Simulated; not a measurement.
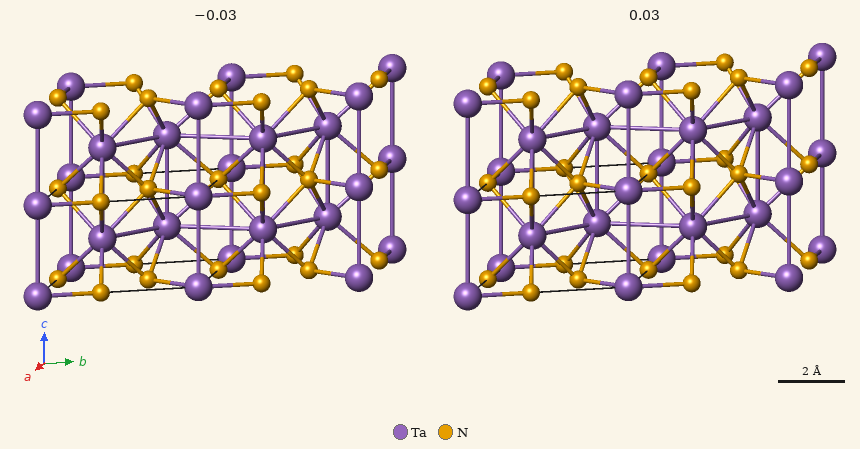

Crystalline TaN (set up in P-62m), under strain along c alone (the other axes held, atoms relaxed), with energies (extrapolated to zero smearing) counted from the relaxed crystal, which is the row at zero. The picture shows the first and the last member. Style: ball-and-stick. Shown: the cell of the calculation, repeated 1 × 2 × 2 with one cell outlined, slightly off an axis.

Computed with an electronic-structure code: DFT PBEsol, scalar-relativistic, plane waves, PAW. Settings: plane-wave cutoff 420 eV; k-point mesh 12 × 12 × 12; occupations gaussian; smearing width 0.1 eV; no spin polarisation; atoms relaxed in a fixed cell; force threshold 0.008 eV/Å.

```json
{"strain": "−0.03", "energy (meV/atom)": "23.53", "a (Å)": "5.179", "c (Å)": "2.809"}
{"strain": "−0.02", "energy (meV/atom)": "10.21", "a (Å)": "5.179", "c (Å)": "2.838"}
{"strain": "−0.01", "energy (meV/atom)": "2.50", "a (Å)": "5.179", "c (Å)": "2.867"}
{"strain": "0.0", "energy (meV/atom)": "0.00", "a (Å)": "5.179", "c (Å)": "2.896"}
{"strain": "0.01", "energy (meV/atom)": "2.34", "a (Å)": "5.179", "c (Å)": "2.925"}
{"strain": "0.02", "energy (meV/atom)": "?", "a (Å)": "?", "c (Å)": "?"}
{"strain": "0.03", "energy (meV/atom)": "20.27", "a (Å)": "5.179", "c (Å)": "2.983"}
```

**Fill in the missing row.**

A parabola through three neighbouring rows (0.0, 0.01, 0.03) gives, with Lagrange weights, (−0.3333)(0.00) + (1.0000)(2.34) + (0.3333)(20.27) = 9.10 meV/atom. The calculation gives 9.20 meV/atom (a = 5.179 Å, c = 2.954 Å). The estimate is 0.10 meV/atom too low. From the first member to the last: Ta–Ta 2.809 → 2.983 Å, N–Ta 2.125 → 2.183 Å, Ta–Ta 3.304 → 3.341 Å.

The whole series:

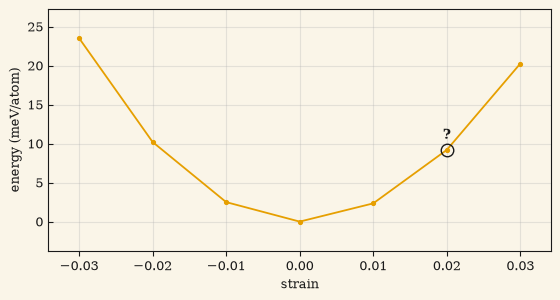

Whether another phase lies lower wasn't checked.

Wall time of the runs with 6 atoms in the input, where recorded: PBEsol single point, 23 s on one thread of Arm Neoverse V2; PBEsol relaxation (6 runs), 83 to 97 s each on one thread of Intel Xeon at 2.5 GHz (Skylake/Cascade Lake). Launch command: `dft run input.yaml --threads 1 --pin off --max-ram 2560MiB --backend cpu --events-out ev --progress --plain --runs-dir out`. The times give a sense of scale, and aren't a controlled comparison. The hosts were shared, so the times are rough. The program was a development build.
